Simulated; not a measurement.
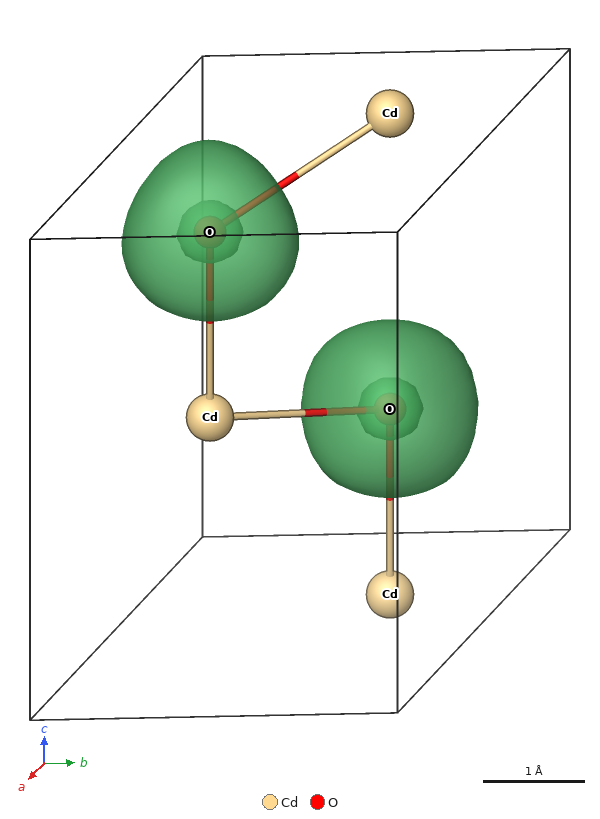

*CdO. Isosurface of the electron localisation function at 0.65 (green), seen at an oblique angle. Only the valence region is drawn (cores and ρ < 0.01 e/Å³ removed). Sticks mark near contacts.*

Space group P6₃mc; a cell that goes back to a database of computed crystals (as listed there, or changed since), not necessarily the ambient phase.

Theory: DFT PBE, scalar-relativistic, plane waves, PAW.

Core electrons are frozen (PAW), and the valence fields are smoothed inside the atomic spheres.

What do the ELF domains correspond to?

Answer. The surface consists of two regions wrapped around O (the valence shell of each), counted in one cell of 4 atoms. Regions shared between cells count once.

Values along some short contacts:
Cd–O (2.22 Å): the ELF peaks at about 0.85 in the valence shell of O, 0.6 Å from its nucleus, and drops to about 0.10 between the two atoms: no shared electron pair shows on this line.

Time and hardware: a run of the PBE cell relaxation behind this (4 atoms in its input) took 15 s of wall time on one thread of AMD EPYC 9R45 (Zen 5), with a peak memory of 0.49 GiB. The host was shared, so the time is rough. The program was a development build.
